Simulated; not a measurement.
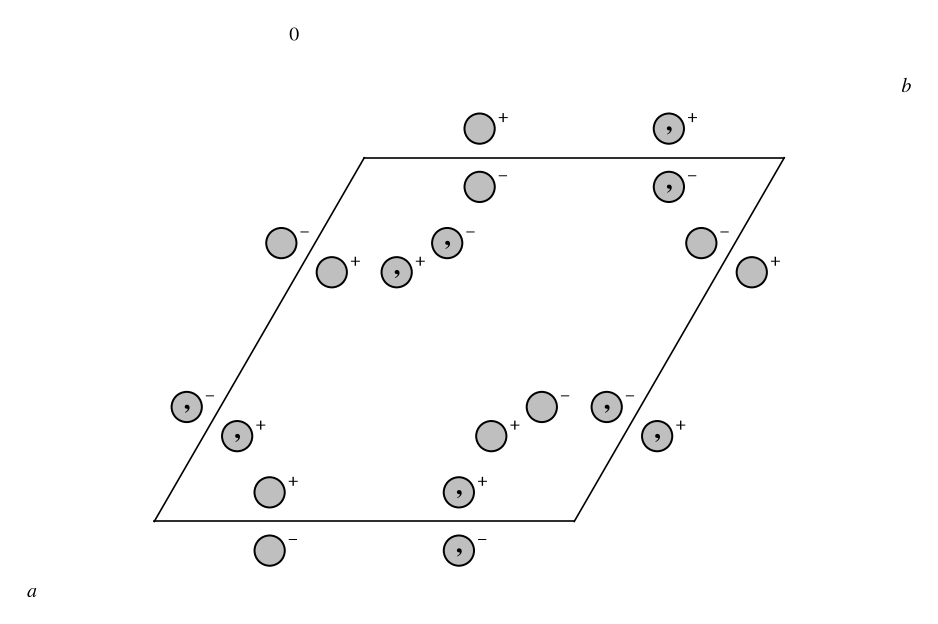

General positions of a space group, projected down c, computed from the operations of a computed or model structure of composition AlNi2.

A circle is a general position, a comma marks the mirror image, + and − with a fraction give the height (along the projection axis: ½+ is ½ plus the coordinate, − is its negative), and a split circle stands for two positions above each other.

> Give the Hermann–Mauguin symbol and number.

No. 164, P-3m1; primitive trigonal (hexagonal lattice), point group -3m, 12 general positions a cell.

> Write the general positions (in any order).

x, y, z
−x, −y, −z
−y, x−y, z
y, −x+y, −z
−x+y, −x, z
x−y, x, −z
y, x, −z
−y, −x, z
x−y, −y, −z
−x+y, y, z
−x, −x+y, −z
x, x−y, z

Time and hardware: the PBE cell relaxation behind this (6 atoms in its input) took 4 min on one thread (processor not recorded). The program was a development build.
